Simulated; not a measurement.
System: HfS2.

Input

```
crystal:
  lattice:
    - [3.5560238824, 0.0, 0.0]
    - [-1.7780119412, 3.0796070186, 0.0]
    - [0.0, 0.0, 5.6843525519]
  atoms:
    - { symbol: Hf, position: [0.0, 0.0, 0.0] }
    - { symbol: S, position: [0.6666666667, 0.3333333333, 0.7455770559] }
    - { symbol: S, position: [0.3333333333, 0.6666666667, 0.2544229441] }
basis:
  ecutwfc: 420
kpoints:
  mp_grid: { grid: [12, 12, 6] }
hamiltonian:
  xc: lda
scf:
  occupations: { method: gaussian, width: 0.02 }
output:
  forces: true
  stress: true
  eigenvalues: true
  write_density: true
  write_potential: true
  elf: true
  volumetric_format: npy
relax:
  adjacent_minimum: "off"
  f_tol: 0.005
  max_steps: 80
  cell: { stress_tol: 0.05 }
```

Run with:

```sh
dft run input.yaml --threads 1 --pin off --max-ram 3072MiB --backend cpu --events-out ev --progress --plain --runs-dir out
```

Below, planes, directions and counts refer to the conventional cell (a = 3.56 Å, b = 3.56 Å, c = 5.68 Å, α = 90.00°, β = 90.00°, γ = 120.00°).

The fields are those of the relaxed geometry.

Space group P-3m1; a structure from a database of computed crystals, not necessarily the ambient phase.

Method: DFT LDA, scalar-relativistic, plane waves, PAW.

**What can the converged valence pseudo-density and electron localisation function tell about the bonding?**

Hf–S (2.51 Å): ρ at the midpoint is about 0.49 e/Å³; the ELF peaks at about 0.85 in the valence shell of S, 0.8 Å from its nucleus, and is about 0.40 at the midpoint.

**Does the calculation give a band gap?**

It is gapped, with a Kohn–Sham gap of 0.58 eV on the k-point mesh, an upper bound to the gap of this method.

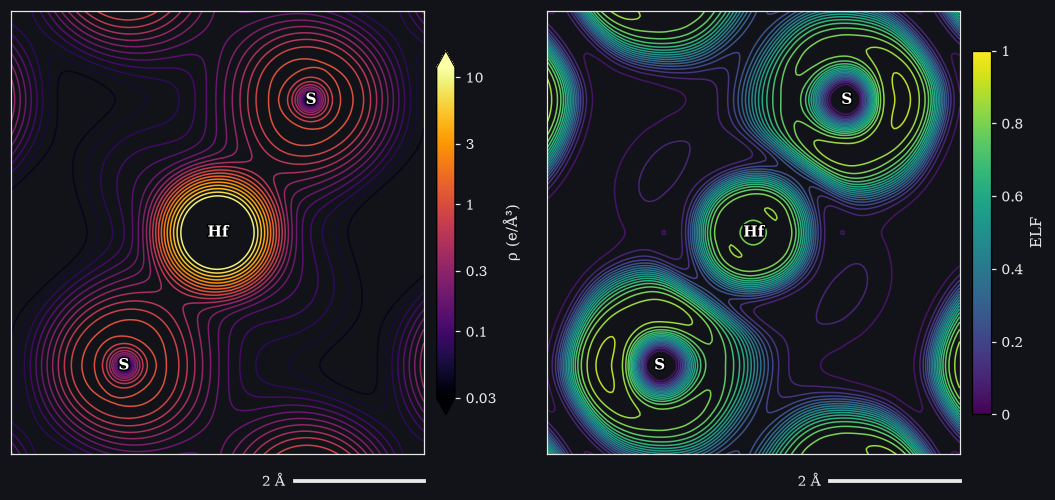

Computed valence pseudo-density and electron localisation function on the (110) plane of the conventional cell, in this order. 

Cost: a run of the LDA cell relaxation behind this (3 atoms in its input) needed 36 s on one thread of AMD EPYC (Zen 3), with a peak memory of 0.44 GiB. The host was shared, so the time is rough. The program was a development build.
